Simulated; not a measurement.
**Energy of Ge along a shift of atoms along one path**

System: Ge (C2/c, 2 atoms in the cell).
Method: DFT PBEsol, scalar-relativistic, plane waves, PAW, no spin polarisation.

The 5 runs differ only in the geometry, by a shift of atoms along one path in a fixed cell. The shift s is measured from run 3: Ge1 moves along the Cartesian direction (−0.71, −0.71, 0.00), and Ge2 with it in fixed proportion. The structure derives from a Materials Project entry.

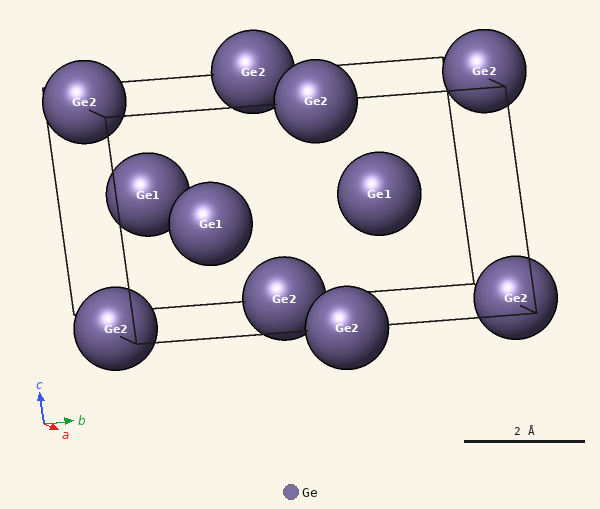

Figure 1. The structure of run 3 (spheres-only view of the cell 2 times as large as that of the calculation, set on its symmetry axes, seen slightly off an axis; atoms are numbered from 1 in the order of the input). An atom can appear more than once, as a periodic image.

## Input of run 3
```yaml
crystal:
  lattice:
    - [-2.5630127546, 2.5630127546, 1.396662273]
    - [2.5630127546, -2.5630127546, 1.396662273]
    - [2.5630127546, 2.5630127546, -1.396662273]
  atoms:
    - { symbol: Ge, position: [0.2758645848, 0.7758645848, 0.5517291696] }
    - { symbol: Ge, position: [0.4741354152, 0.4741354152, -0.0517291696] }
basis:
  ecutwfc: 420
kpoints:
  mp_grid: { grid: [24, 24, 24] }
hamiltonian:
  xc: pbesol
scf:
  occupations: { method: gaussian, width: 0.15 }
output:
  forces: true
  stress: true
  eigenvalues: true
```

Command:
```bash
dft run input.yaml --threads 2 --pin off --max-ram 5120MiB --backend cpu --events-out ev --progress --plain --runs-dir out
```

Run 2 differs from it as follows:
```diff
-    - { symbol: Ge, position: [0.2758645848, 0.7758645848, 0.5517291696] }
-    - { symbol: Ge, position: [0.4741354152, 0.4741354152, -0.0517291696] }
+    - { symbol: Ge, position: [0.2810375018, 0.7810375018, 0.5620750035] }
+    - { symbol: Ge, position: [0.4689624982, 0.4689624982, -0.0620750035] }
```

## Results, with one run withheld

```csv
run,shift s of Ge1 (Å),"free energy per atom, from the lowest run given (meV)",pressure (GPa),force along the path (eV/Å)
1,−0.0750,290.30,9.88,5.113
2,−0.0375,?,?,?
3,0.0000,129.48,5.10,3.466
4,0.1125,0.00,0.79,1.229
5,0.3375,72.05,3.27,−2.666
```

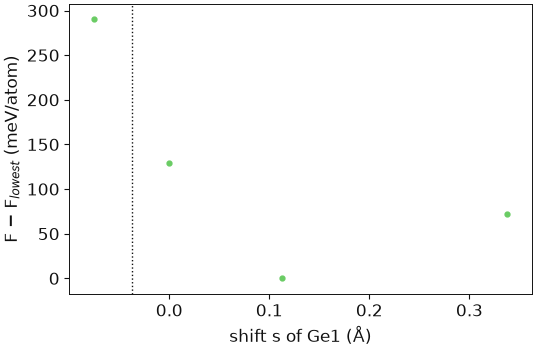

Figure 2. Free energy per atom of the runs given; the dotted line marks run 2.

What should run 2 give?

A quadratic polynomial in the coordinate, fitted to the 4 runs given, misses them by at most 4.03 meV per atom. With x = s − 0.0938, it reads F = 12.169 − 865.35 x + 4565.3 x² (meV per atom). At run 2 it gives 204.49 meV per atom, and the run itself gives 202.17. The slope of the fit gives a force −dF/ds of 4.128 eV/Å along the path (summed over the atoms that move), and the printed forces give 4.289 eV/Å. The fit has its minimum at s = 0.1886 Å.

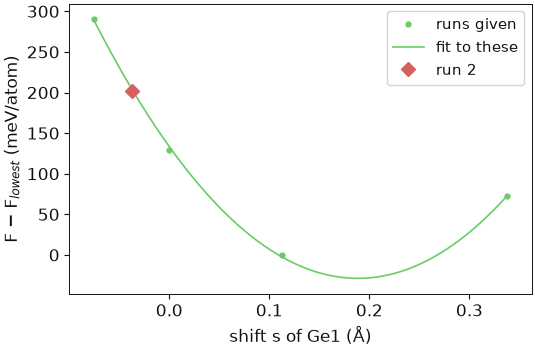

Figure 3. The fit and the withheld run.

## Output, shortened to warnings, some set-up lines, iterations and results (run 2)
```
Basis set: ecut = 420 eV, 725 PW (Γ), exchange–correlation on 54×54×54 points (8 copies of the dense FFT grid, shifted against one another)
Symmetry: 4 space group operations
k-points: 3614 of 13824
Initial density: superposition of atomic densities (neutral atoms: chi_scale 0, normalization atom), corrected by the library's trained network
[...]
SCF iter   1: F=—  HF=-8506.218694 eV  |F-HF|=—  |Δ(HF+E_count)|=         —  Δρ=2.31e-3  dr2=1.21e-3  ethr=1.77e-3  ⟨swp⟩=5.1  Hψ=279370  notcnv=0
SCF iter   2: F=—  HF=-8506.217413 eV  |F-HF|=—  |Δ(HF+E_count)|=   1.28e-3  Δρ=1.15e-3  dr2=3.24e-4  ethr=4.32e-6  ⟨swp⟩=2.0  Hψ=137902  notcnv=0
SCF iter   3: F=—  HF=-8506.217422 eV  |F-HF|=—  |Δ(HF+E_count)|=   9.31e-6  Δρ=6.00e-4  dr2=1.05e-4  ethr=1.16e-6  ⟨swp⟩=1.0  Hψ=64752  notcnv=0
SCF iter   4: F=—  HF=-8506.217419 eV  |F-HF|=—  |Δ(HF+E_count)|=   2.83e-6  Δρ=8.37e-5  dr2=2.60e-6  ethr=3.76e-7  ⟨swp⟩=2.1  Hψ=73569  notcnv=0
SCF iter   5: F=—  HF=-8506.217419 eV  |F-HF|=—  |Δ(HF+E_count)|=   7.20e-7  Δρ=1.59e-5  dr2=8.08e-8  ethr=9.27e-9  ⟨swp⟩=3.0  Hψ=116671  notcnv=0
SCF iter   6: F=-8506.217418 eV  HF=-8506.217418 eV  |F-HF|=3.13e-10  |Δ(HF+E_count)|=   1.28e-8  Δρ=4.28e-6  dr2=4.01e-9  ethr=2.89e-10  ⟨swp⟩=2.9  Hψ=249225  notcnv=0
SCF 1 converged in 6 iterations: F = -8506.217418 eV  dr2 = 4.01e-9
SCF converged after 6 iterations
Free energy (F): -8506.217418 eV
Harris-Foulkes:  -8506.217418 eV  (|F-HF|=3.13e-10)
Internal energy: -8506.207209 eV  (E = F + TS)
E sigma→0 (E₀):  -8506.212314 eV
Entropy (-TS):   -0.010209 eV (-5.105 meV/atom)
Fermi energy:    11.203686 eV
--- Per-component energies (eV) ---
  E_band       = -224.784759
  E_kinetic    = 224.235025
  E_local      = -4368.960211  (includes V_loc(G=0)·N_el)
  E_nonlocal   = 837.253546
  E_hartree    = 1916.613176
  E_xc         = -151.318322
  E_vxc        = -131.123580  (∫ρ·V_xc dr)
  E_paw        = -3954.385867  (= ΣΔE_a)
  E_vpaw       = -619.419353  (= ΣTr[D̂ρ^β])
  E_aug_tail   = 0.000626  (compensation charges beyond the density's cutoff)
  E_ewald      = -3011.481054
  E_core_change = 1.835872  (= ΣΔE_core)
  E_smearing   = -0.010209  (= −TS)
  E_closure    = -0.000000  (closes the sum)
  Σ components = -8506.217418   (vs F -8506.217418, Δ=0.00e0)
--- Forces (eV/Å), atoms counted from 1 ---
  atom   1  Ge    -1.51625331    -1.51625331     0.00000000
  atom   2  Ge     1.51625331     1.51625331     0.00000000
  max |Σ_I F_I| component: 2.22e-16 eV/Å
--- Stress (GPa, compression-positive) ---
        8.870815      -0.977924       2.265836
       -0.977924       8.870815      -2.265836
        2.265834      -2.265834       4.186592
  P = ⅓ Tr σ = 7.3094 GPa (73.094 kbar)
```

Time and hardware: 5 timed runs behind this (PBEsol single point; inputs of 2 atoms) took 52 to 59 s of wall time each (median 55 s), on 2 threads of Intel Xeon Platinum 8488C (Sapphire Rapids). The hosts were shared, so the times are rough. The program was a development build.
